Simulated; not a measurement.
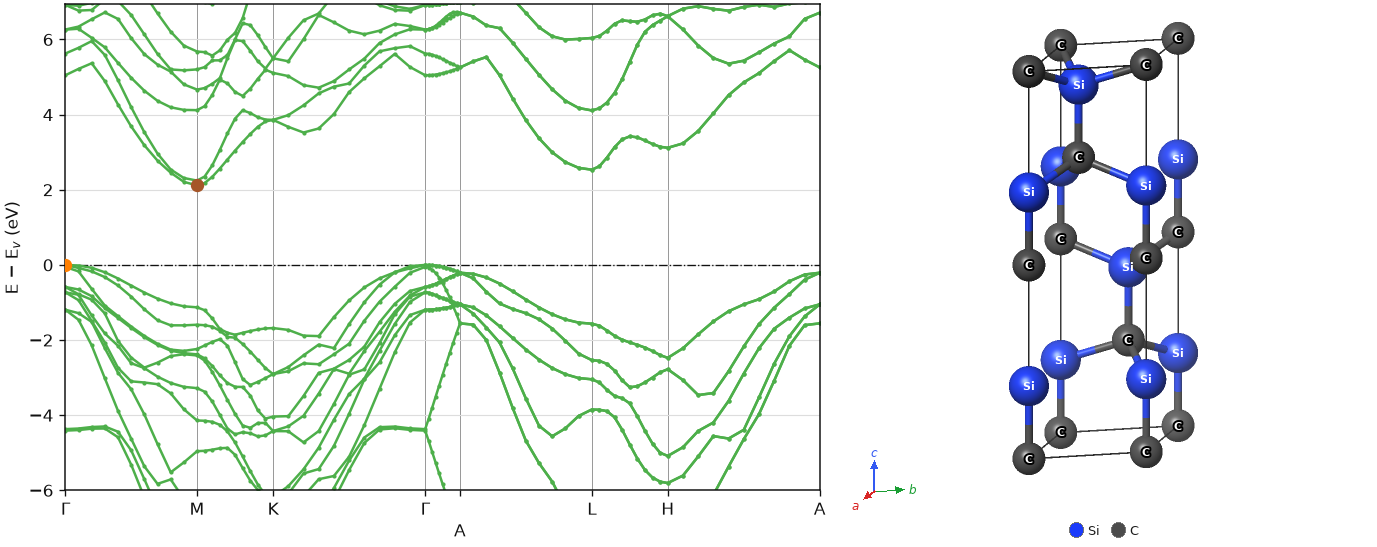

Describe the figure.

Band structure of SiC, space group P6_3mc, 8 atoms in the cell (a = 3.076 Å, c = 10.071 Å (hexagonal axes)), beside the structure. Method: PBEsol, all-electron LAPW, no spin polarisation, no spin-orbit coupling, 10×10×3 k mesh, Fermi-Dirac smearing of 0.05 eV. Energies are counted from the top of the valence band. The path runs straight from each named point to the next.

The bands leave a gap. The gap along this path is 2.12 eV and indirect, from the valence-band top at Γ to the conduction-band bottom at M; the smallest direct gap is 3.25 eV, at M. Two bands meet at the valence-band top at Γ: it is doubly degenerate (spin aside). The next level lies only 0.05 eV lower. The top valence band spans 2.5 eV and the lowest conduction band 3.6 eV. The direct gaps are 5.05 eV at Γ, 5.46 eV at A and 4.10 eV at L.

LDA, GGA and most meta-GGA functionals understate gaps. The cell is a database's computed one.

Cost: the PBEsol band structure behind this (8 atoms in its input) needed 27 s (wall time) on 4 threads of Intel Xeon Platinum 8488C (Sapphire Rapids), with a peak memory of 0.56 GiB. The host was shared, so the time is rough. The program was a development build.
